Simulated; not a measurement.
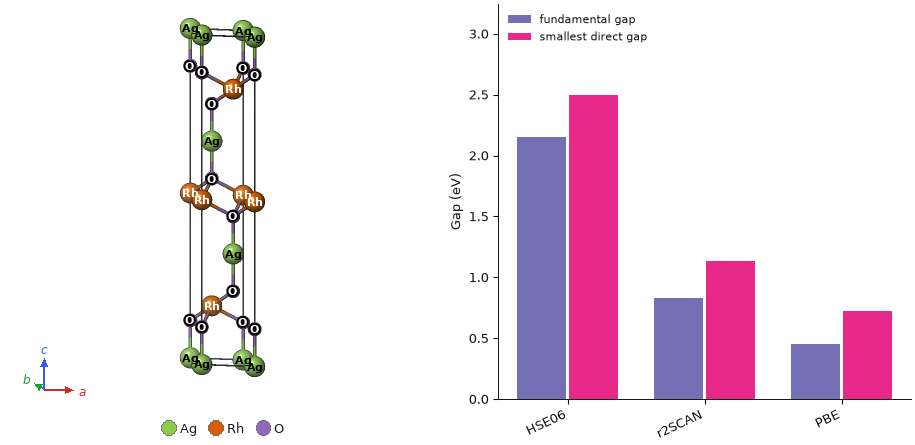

Gaps of AgRhO₂, space group R-3m, 4 atoms in the cell, biaxial (xy) strain +1.8%, at several levels of theory on one cell (plane waves and PAW; edges over the mesh and the special points).

**How does the gap depend on the level, and does its kind change?**

In rising order: PBE 0.45 eV, r2SCAN 0.83 eV and HSE06 2.15 eV. It is indirect at every level.

Cost: 3 timed runs behind this (inputs of 4 atoms) took 3.1 to 96 s of wall time each, on 4 threads of Arm Neoverse V1. The hosts were shared, and the program was a development build.
